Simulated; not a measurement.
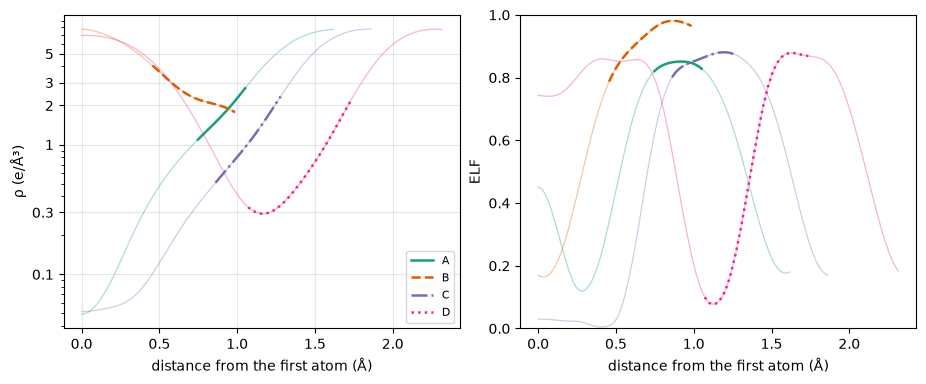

The picture shows: CaAl$_{2}$Si$_{2}$H$_{4}$O$_{10}$. Valence electron density and electron localisation function along straight lines between neighbouring atoms. Thin, pale parts lie inside the atomic spheres.

Space group Cmcm.

Level of theory: DFT LDA, scalar-relativistic, plane waves, PAW.

Core electrons are frozen (PAW), and the valence fields are smoothed inside the atomic spheres.

Question: Which curve belongs to which contact (Al–O, Ca–O, O–H and Si–O)? The first atom named is at distance zero.

Answer: Curve A: Si–O (1.62 Å): ρ is about 1.3 e/Å³ halfway; the ELF peaks at about 0.85 between the atoms, as expected for a polar covalent bond. Curve B: O–H (0.99 Å): the density is about 3.7 e/Å³ at the midpoint; the ELF climbs to about 1 towards the hydrogen, as it does in any bond to H: an ordinary covalent bond to hydrogen. Curve C: Al–O (1.86 Å): ρ is about 0.64 e/Å³ halfway; the ELF peaks at about 0.90 in the valence shell of O, 0.7 Å from its nucleus, and is about 0.85 at the midpoint. Curve D: Ca–O (2.32 Å): ρ at the midpoint is about 0.29 e/Å³; the ELF peaks at about 0.90 in the valence shell of O, 0.7 Å from its nucleus, and drops to about 0.10 between the two atoms: a largely ionic contact.

Run time: a run of the LDA cell relaxation behind this (38 atoms in its input) needed 3.5 min on 8 threads of Intel Xeon at 2.5 GHz (Skylake/Cascade Lake), with a peak memory of 2.4 GiB. The command was `dft run input.yaml --threads 8 --pin off --max-ram 22528MiB --backend cpu --events-out ev --progress --plain --runs-dir out`. The host was shared with other jobs. The program was a development build.
